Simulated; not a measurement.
System: hcp Ru, space group P6_3/mmc (No. 194), 2 atoms in the cell.

```cif
data_structure
_symmetry_space_group_name_H-M 'P 1'
_symmetry_Int_Tables_number 1
_cell_length_a 2.7058
_cell_length_b 2.7058
_cell_length_c 4.2391
_cell_angle_alpha 90.000
_cell_angle_beta 90.000
_cell_angle_gamma 120.000
_cell_volume 26.88
loop_
_atom_site_label
_atom_site_type_symbol
_atom_site_fract_x
_atom_site_fract_y
_atom_site_fract_z
_atom_site_occupancy
Ru1 Ru 0.66667 0.33333 0.75000 1
Ru2 Ru 0.33333 0.66667 0.25000 1
```

Method: PBE, built-in PAW, no spin polarisation, no spin-orbit coupling, 9×9×5 k mesh, 420 eV cutoff, Fermi-Dirac smearing of 0.05 eV.

Predict the main features of the band structure. The path is Γ–M–K–Γ–A–L–H–A|L–M|K–H.

A metal: 4 bands cross the Fermi level along this path. Bands cross the Fermi level on Γ–M, K–Γ, Γ–A, A–L, L–H, L–M and K–H, and not on M–K and H–A. At M the nearest levels lie 1.58 eV below and 1.28 eV above the Fermi level.

The k mesh is thin for a metal, so its Fermi level is uncertain. The cell is under a strain of −1 % (uniaxial). The cell is at 8 GPa in this functional.

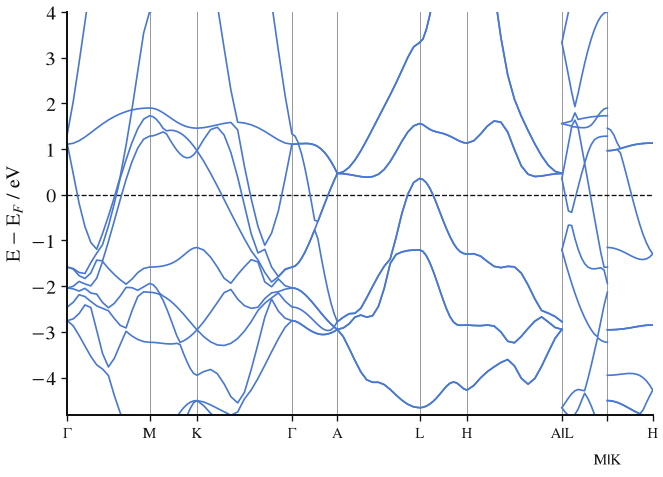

Band structure. Energies are counted from the Fermi level.

The PBE band structure behind this (2 atoms in its input) took 2.9 s of wall time on 2 threads of AMD EPYC 7571, with a peak memory of 0.36 GiB. Launch command: `dft run input.yaml --threads 2 --pin off --max-ram 5632MiB --backend cpu --events-out ev --progress --plain --runs-dir out`. The host was shared with other jobs. The program was a development build.
